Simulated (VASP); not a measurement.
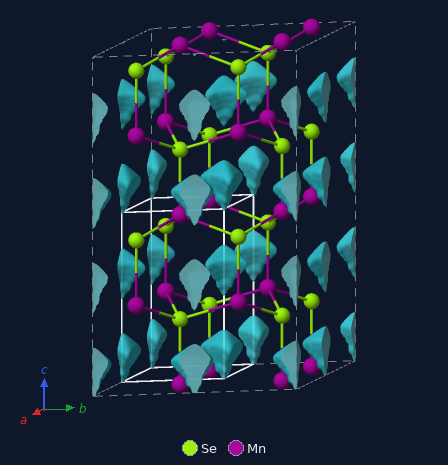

Bond-valence mismatch map for Ag+ in MnSe (P6_3mc, No. 186): the teal surface encloses the points where |V − 1| < 0.5 v.u. (2×2×2 cells, view slightly off an axis). Pale faces close the region where the drawn box cuts it.

At each point the valence sum V of an Ag+ ion is computed from the anions within 5 Å (s = exp((R0 − d)/b), R0 fitted to published crystal structures with b = 0.37 Å; R0: Ag+–Se 2.187 Å). Points too close to the other cations are excluded (2.2 Å from Mn). Ag+ is a guest here, not part of the formula. This is an empirical screen for pathways, not an energy calculation.

Origin of the cell: an entry of the Crystallography Open Database, as set up for an electronic-structure calculation.

```
Se Mn
1.0
     4.12000    0.00000    0.00000
    -2.06000    3.56802    0.00000
     0.00000    0.00000    6.72000
Se Mn
2 2
Direct
  0.66667 0.33333 0.88500
  0.33333 0.66667 0.38500
  0.66667 0.33333 0.50000
  0.33333 0.66667 0.00000
```

Question: How are the low-mismatch regions connected?

Answer: No path at this level: the regions are isolated pockets that do not connect across cells.

Question: At which mismatch do paths open?

Answer: No path opens below 0.7 v.u. These are grid estimates, good to about 0.1 v.u.

Run time: the PBE single point behind this (4 atoms in its input) took 1.9 min (wall time) on one MPI rank of Intel Xeon 6975P-C (Granite Rapids). The command was `mpirun -np 1 vasp_std > vasp.out`. The host was shared with other jobs, which can slow a run.
